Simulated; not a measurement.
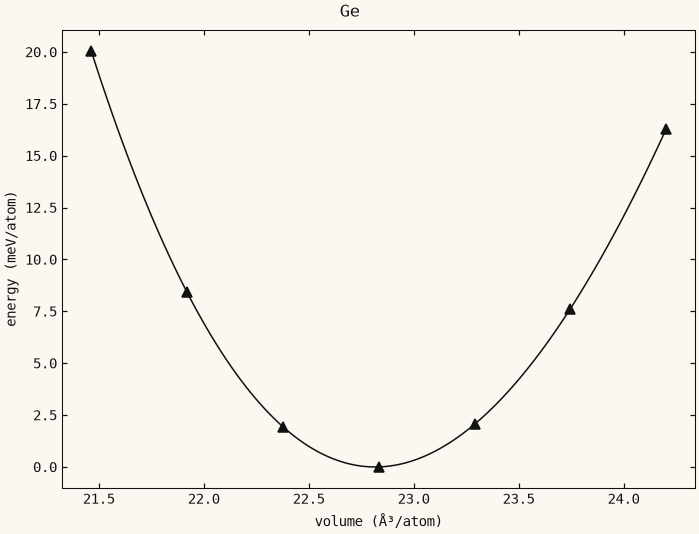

The figure shows the energy against volume for Ge, space group P6_3/mmc (No. 194).

Starting cell:
```yaml
crystal:
  lattice:
    - [3.99759, 0.00000, 0.00000]
    - [-1.99879, 3.46201, 0.00000]
    - [0.00000, 0.00000, 6.59938]
  atoms:
    - { symbol: Ge, position: [0.33333, 0.66667, 0.93710] }
    - { symbol: Ge, position: [0.66667, 0.33333, 0.43710] }
    - { symbol: Ge, position: [0.33333, 0.66667, 0.56290] }
    - { symbol: Ge, position: [0.66667, 0.33333, 0.06290] }
```

Calculation: plane-wave DFT, no spin polarisation; energies at scaled volumes of the given cell, shape and fractions fixed, counted from the fit's minimum, third-order Birch-Murnaghan fit. Level: r2SCAN.

```
       setting        value
        k mesh        8×8×4
   occupations  Fermi–Dirac
smearing width      0.05 eV
    potentials   built-in PAW
   wave cutoff       500 eV
density cutoff      2000 eV
```

This calculation gives: equilibrium volume 22.82 Å³/atom and bulk modulus 70.3 GPa.

Now the level changes from r2SCAN to PBEsol. The second calculation uses wave cutoff 420.0 eV. How do these quantities change?

The equilibrium volume hardly changes (22.82 and 22.82 Å³/atom) and the bulk modulus falls from 70.3 to 66.6 GPa (−5.3 %).

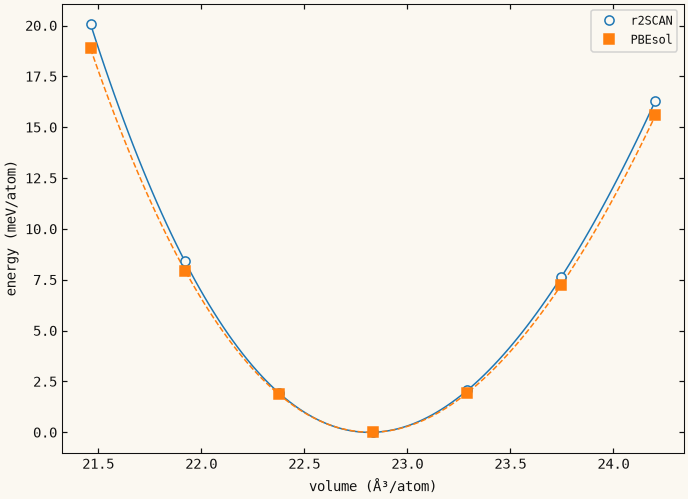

The two results together.

For both, limits of the calculation: the atomic fractions, and in a volume scan the shape, are frozen while scaling, which makes layered, chain and framework solids too stiff.

V0 and the bulk modulus come from third-order Birch–Murnaghan fits.

Wall-clock times with 4 atoms in the input: PBEsol single point (7 runs), 4.2 to 5.6 s each; r2SCAN single point (7 runs), 8.2 to 13 s each; PBEsol equation of state, 32 s; r2SCAN equation of state, 70 s. They ran on 2 threads of Intel Xeon at 2.5 GHz (Skylake/Cascade Lake). The times give a sense of scale, and aren't a controlled comparison. The hosts were shared, so the times are rough. The program was a development build.
